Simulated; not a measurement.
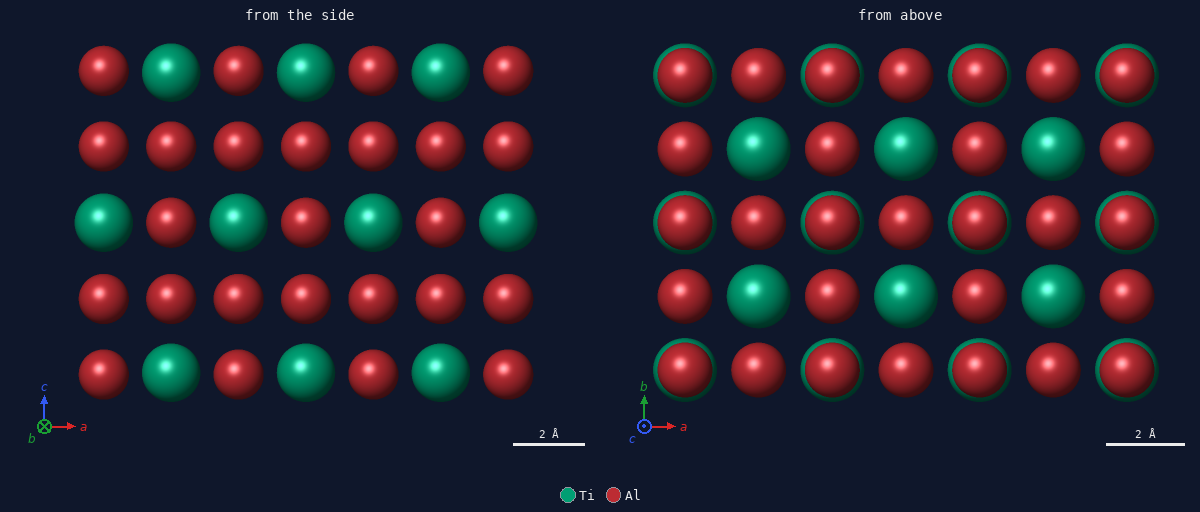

A spheres-only picture of a periodic slab, seen from the side and from above. The surface normal points up in side views; the vacuum is left out. 3×2 cells are drawn in the plane, with atoms at the edges repeated.

The cell holds 3 Ti, 7 Al. The slab was cut from bulk TiAl3 (I4/mmm).

> Which elements lie outermost on each side?

The top face ends in Al and Ti, the bottom face in Al and Ti. The two faces are alike.

> How far does the slab extend along the normal?

About 9 Å from the lowest to the highest atom.

> What is the order of the atomic planes, starting from the top?

Five planes: TiAl / Al / TiAl / Al / TiAl.

> Give the Miller indices of the face.

(0 0 1).

Starting structure: a structure based on an entry of the Materials Project, from which, or from its relaxed cell, a slab was cut. The atoms were relaxed in a fixed cell with DFT r2SCAN, scalar-relativistic, plane waves, PAW.

Run time: the r2SCAN relaxation behind this (10 atoms in its input) took 4.7 min on one thread of Arm Neoverse V1, with a peak memory of 1.2 GiB. The host was shared with other jobs. The program was a development build.
